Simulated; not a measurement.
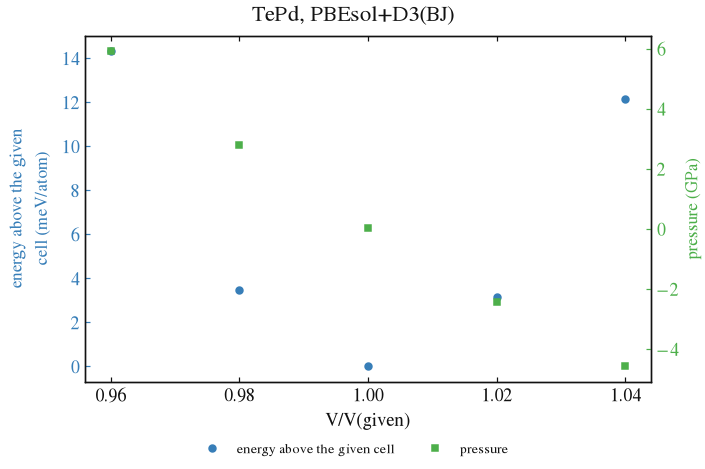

The picture above shows the energy above the given cell and pressure against V/V(given) for TePd, space group P6_3/mmc (No. 194).

Cell as given: a = 4.110 Å, b = 4.110 Å, c = 5.538 Å, α = 90.00°, β = 90.00°, γ = 120.00°; 4 atoms.

Computed with an electronic-structure code: plane-wave density functional theory, PAW datasets, Gaussian smearing 0.05 eV: equation of state, the given zero-pressure cell scaled in volume with shape and atoms relaxed. Level: PBEsol with D3(BJ), collinear spin. The state reached is without moments.

- exact exchange fraction: 0
- fraction rule: fixed
- exchange screening: 0 1/Å
- wave cutoff: 420 eV
- k mesh: 6×6×4

V(given) is 20.25 Å³/atom.

Give the values behind the plot as a table.

| V/V(given) | energy above the given cell (meV/atom) | pressure (GPa) |
| --- | --- | --- |
| 0.96 | 14.31 | 5.91 |
| 0.98 | 3.45 | 2.79 |
| 1.00 | 0.00 | 0.02 |
| 1.02 | 3.14 | −2.42 |
| 1.04 | 12.13 | −4.58 |

Note: no spin-orbit coupling, which matters for these elements; in some of the runs the starting moments died away.

Timing: 5 of the runs behind this (inputs of 4 atoms) needed 5.6 to 7.2 s of wall time each (median 6 s), on 4 threads of Arm Neoverse V1. Launch command: `dft run input.yaml --threads 4 --pin off --max-ram 8192MiB --backend cpu --events-out ev --progress --plain --runs-dir out`. The hosts were shared with other jobs. The program was a development build.
